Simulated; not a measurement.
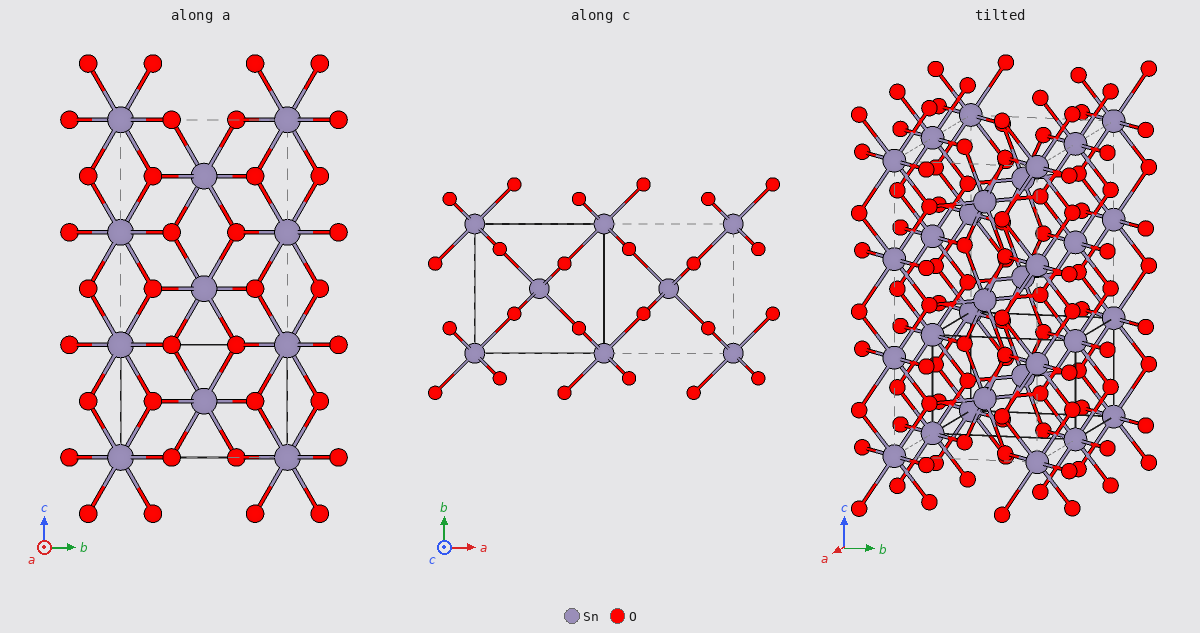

Ball-and-stick representation of a periodic structure, projected along the a axis, along the c axis and slightly off an axis. The conventional unit cell (solid box) is repeated to 2×1×3 cells. Some atoms of the next cells are drawn as well. Cell: a = 4.783 Å, b = 4.783 Å, c = 3.226 Å, α = 90.00°, β = 90.00°, γ = 90.00°.

Characterise what is shown.

The stoichiometry is SnO$_{2}$. Its lattice is primitive tetragonal, its space group P4_2/mnm (No. 136). The structure type is rutile. Counting shared atoms by their share gives 2 Sn, 4 O, or 6 atoms. The Sn atoms are each bonded to six O in a distorted octahedral arrangement at about 2.1 Å. O bonds to three Sn at about 2.1 Å. The bonds build a three-dimensional framework.

The model was built from a structure listed in the Materials Project. It was relaxed with DFT PBE, scalar-relativistic, plane waves, PAW under a constraint or pressure on the cell, so some stress remains.

Time and hardware: the run behind this (6 atoms in its input) took 18 s of wall time on one thread of Intel Xeon Platinum 8488C (Sapphire Rapids), with a peak memory of 0.47 GiB. The host was shared, and the program was a development build.
